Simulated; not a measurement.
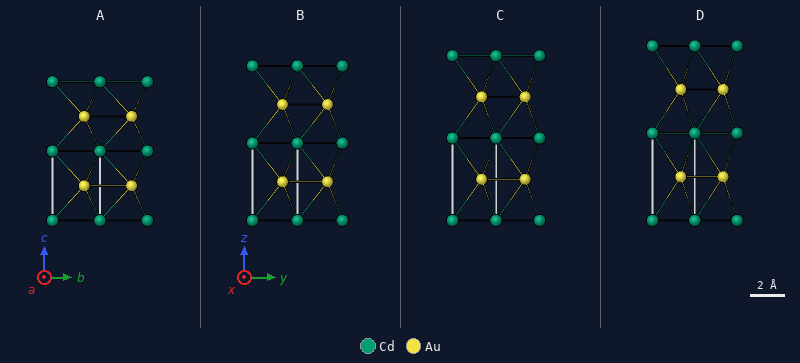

A scan of a crystal of CdAu (P-6m2) along one coordinate. x, y and z are the Cartesian axes of the input. Style: ball-and-stick. Shown: the cell of the calculation, repeated 3 × 2 × 2 with one cell outlined, along the a axis.

Method: DFT LDA, scalar-relativistic, plane waves, PAW. Settings: plane-wave cutoff 420 eV; k-point mesh 21 × 21 × 12; occupations gaussian; smearing width 0.15 eV; no spin polarisation. Energies (free energies at the smearing named) are counted from the cell as listed in its source, which wasn't relaxed.

Question: Which coordinate changes from frame to frame?

Answer: The ratio of the cell's length along z to its lengths across, counted as 1 for the reference, is changed at fixed volume (a c/a path), with the atoms kept at their fractional coordinates. In the frames the relative ratio is 0.85 (A), 1.00 (B), 1.10 (C), 1.20 (D). Their energies are 8.8 meV/atom, 0.0 meV/atom, 21.7 meV/atom, 55.7 meV/atom.

Time and hardware: 5 of the runs behind this (LDA single point; inputs of 2 atoms) took 6 to 11 s of wall time each (median 7.8 s), on one thread (processor not recorded). The program was a development build.
